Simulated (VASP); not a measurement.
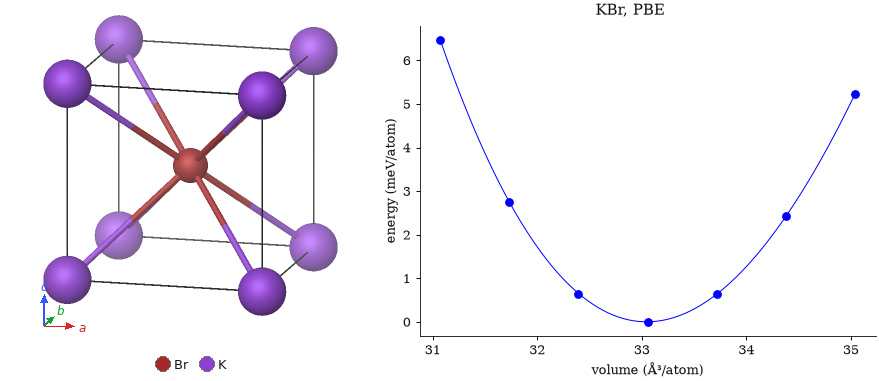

The figure shows the energy against volume for KBr, space group Pm-3m (No. 221). The conventional cell is drawn beside the plot.

The given structure:
```yaml
crystal:
  lattice:
    - [4.04350, 0.00000, 0.00000]
    - [0.00000, 4.04350, 0.00000]
    - [0.00000, 0.00000, 4.04350]
  atoms:
    - { symbol: Br, position: [0.50000, 0.50000, 0.50000] }
    - { symbol: K, position: [0.00000, 0.00000, 0.00000] }
```

Method: plane-wave DFT, no spin polarisation; energies at scaled volumes of the given cell, shape and fractions fixed, counted from the fit's minimum, third-order Birch-Murnaghan fit (VASP 6.6.1). Level: PBE.

- k mesh: 7×7×7
- occupations: Fermi–Dirac
- smearing width: 0.05 eV
- potentials: VASP PAW PBE potentials, recommended
- wave cutoff: 520 eV

This calculation gives: equilibrium volume 33.05 Å³/atom and bulk modulus 15.6 GPa.

Now Br is replaced by Cl on all its sites, which gives KCl in the same structure. How do these quantities change?

The equilibrium volume falls from 33.05 to 28.31 Å³/atom (−14 %) and the bulk modulus rises from 15.6 to 18.6 GPa (+19 %).

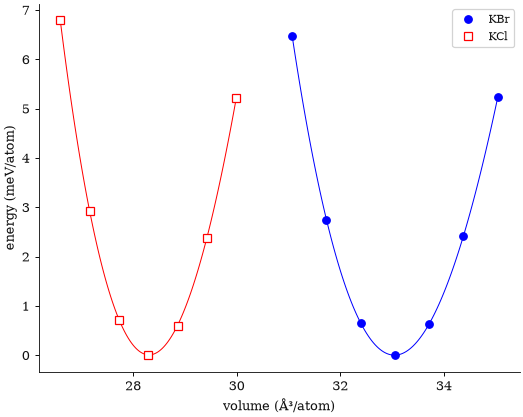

The two results together.

V0 and the bulk modulus come from third-order Birch–Murnaghan fits.

Wall-clock times with 2 atoms in the input: PBE single point (2 runs), 7.1 to 13 s each; PBE equation of state (14 runs), 9.8 to 90 s each. They ran on one MPI rank of AMD EPYC 9R45 (Zen 5) or Intel Xeon Platinum 8488C (Sapphire Rapids). Launch command: `mpirun -np 1 vasp_std > vasp.out`. Each time covers all that its run computed. The hosts were shared with other jobs.
